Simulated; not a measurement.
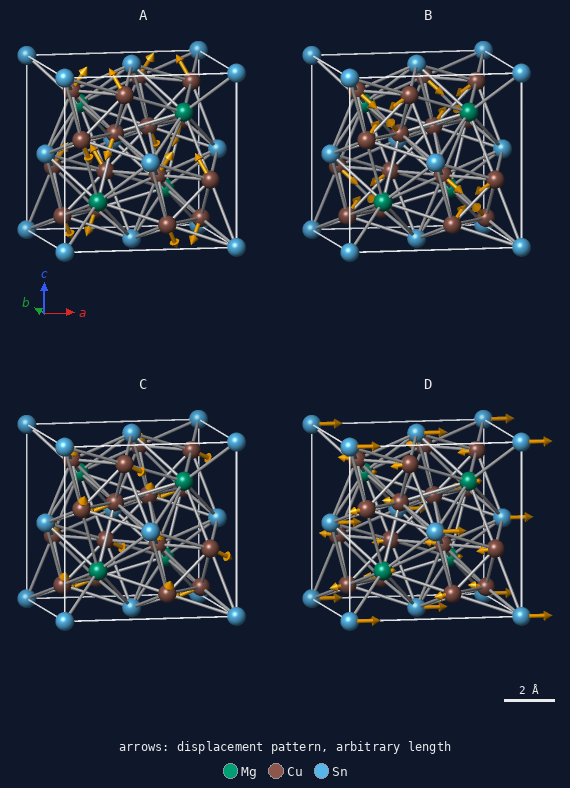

Four optical modes of solid MgCu₄Sn at the zone centre, in no order (one member of each degenerate set). The orange arrows are the displacements of the atoms (eigenvector over the root of the mass), of arbitrary overall length and sign. The picture is a ball-and-stick view of the conventional cell (4 times the calculation's cell), seen slightly off an axis. Lengths and directions refer to the drawn axes.

Theory: DFT PBE, scalar-relativistic, plane waves, PAW. Set-up: plane-wave cutoff 420 eV; k-point mesh 10 × 10 × 10; occupations fermi dirac; smearing width 0.15 eV; no spin polarisation.

The frequencies depend somewhat on the k-mesh and the smearing.

Q: Rank the modes by frequency, softest first.

A: C (67 cm⁻¹), D (113 cm⁻¹), A (157 cm⁻¹), B (295 cm⁻¹). C, T₁: The Mg and Sn atoms stay at rest; atoms of one kind move against one another, with no net shift of their sublattice. D, T₂: The kinetic energy is shared as Sn 65 %, Cu 34 %, Mg 1 %. A, E: The Mg and Sn atoms stay at rest; atoms of one kind move against one another, with no net shift of their sublattice. B, A₁: The Mg and Sn atoms stay at rest; atoms of one kind move against one another, with no net shift of their sublattice. The crystal is metallic in this run.

Run time: the PBE phonon run behind this needed 3.9 min of wall time on 2 threads of Intel Xeon 6975P-C (Granite Rapids), with a peak memory of 3.9 GiB. The command was `dft run input.yaml --threads 2 --pin off --max-ram 6144MiB --backend cpu --events-out ev --progress --plain --runs-dir out`. The host was shared with other jobs. The program was a development build.
